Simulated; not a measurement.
Here is a crystal structure:

```
CELL_PARAMETERS angstrom
2.68694 0.00000 0.00000
-1.34347 2.32696 0.00000
0.00000 0.00000 12.86325
ATOMIC_POSITIONS crystal
Rh 0.66667 0.33333 0.07362
Rh 0.33333 0.66667 0.92638
Rh 0.00000 0.00000 0.24417
Rh 0.66667 0.33333 0.58528
Rh 0.33333 0.66667 0.41472
Rh 0.00000 0.00000 0.75583
```

> What would you see if this were drawn?

The element is rhodium. Symmetry: P-3m1 (No. 164), primitive hexagonal lattice. The cell holds six atoms. Rh is linked to twelve Rh in a distorted cuboctahedral arrangement at 2.45 to 2.69 Å. The bonds build a three-dimensional framework.

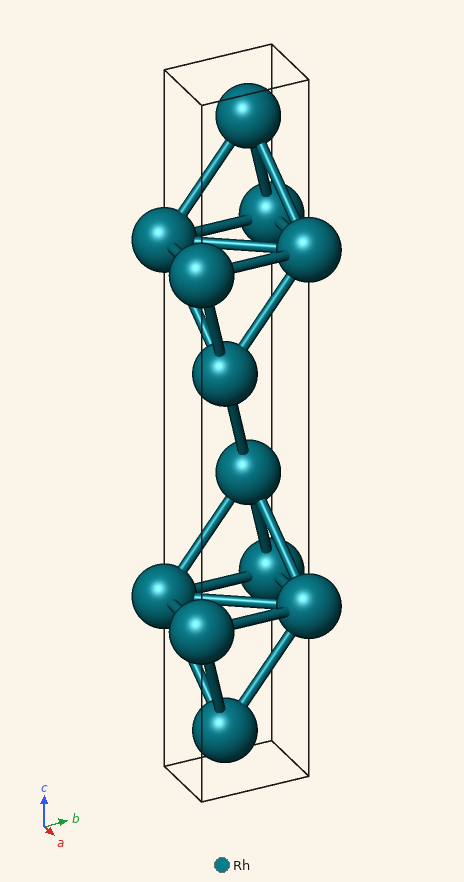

The crystal in a ball-and-stick representation, seen slightly off an axis. Thin lines show the conventional unit cell, with boundary atoms drawn in all their periodic places. Colours: rhodium blue.

The structure comes from a structure as deposited in the Crystallography Open Database. The crystal was then opened or pressed together across a cut. It went into a calculation with the program.

At this level of theory the cell isn't at rest (compressed, at 10 GPa and force components up to 2.0 eV/Å), so its distances can differ from those at equilibrium, the more so the softer the solid.

Time and hardware: the r2SCAN single point behind this (6 atoms in its input) took 61 s of wall time on 2 threads of AMD EPYC 7R43 (Zen 3), with a peak memory of 1.4 GiB. Command: `dft run input.yaml --threads 2 --pin off --max-ram 5120MiB --backend cpu --events-out ev --progress --plain --runs-dir out`. The host was shared, and the program was a development build.
